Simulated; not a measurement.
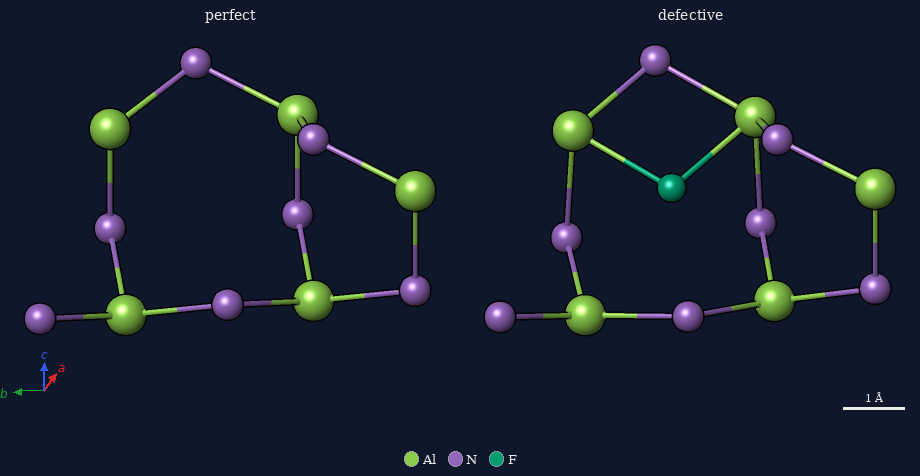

Left: perfect AlN. Right: the same region with one point defect, after relaxing the atoms in a supercell of 16 sites. Style: ball-and-stick. Shown: the atoms within 3.8 Å of one point, in a slice 3.4 Å thick across the line of sight, from a free direction.

Level of theory: DFT PBE, scalar-relativistic, plane waves, PAW. Settings: plane-wave cutoff 420 eV; k-point mesh 1 × 1 × 1; occupations gaussian; smearing width 0.01 eV; collinear spin. The cell is small and the k-mesh coarse, so the numbers are rough. The axes drawn are those of the host's conventional cell.

Q: What kind of defect was made?

A: An extra fluorine atom is put between the host's atoms (an interstitial).

The charge state of the cell is 0.

Q: What does the relaxation do around it?

A: The F atom starts with 3 N at 2.00 Å, 6 Al at 2.09 to 2.32 Å around its place and ends with 3 Al at 1.90 Å. Of the host's atoms, a nitrogen atom moves furthest from its site, by 0.21 Å. The F atom itself moves 0.31 Å from where it was put. The cell's net moment is 1.00 μB. Relaxing the atoms from the host's sites lowers the energy by 1.78 eV. At a tolerance of 0.02 Å the relaxed supercell has space group P3m1.

Wall times, where recorded: PBE single point (16 atoms), 0.48 s; PBE relaxation (17 atoms), 7.7 s. They ran on 4 threads of Arm Neoverse V1. Launch command: `dft run input.yaml --threads 4 --pin off --max-ram 8192MiB --backend cpu --events-out ev --progress --plain --runs-dir out`. Each time covers all that its run computed. The machines were shared, and the program was a development build.
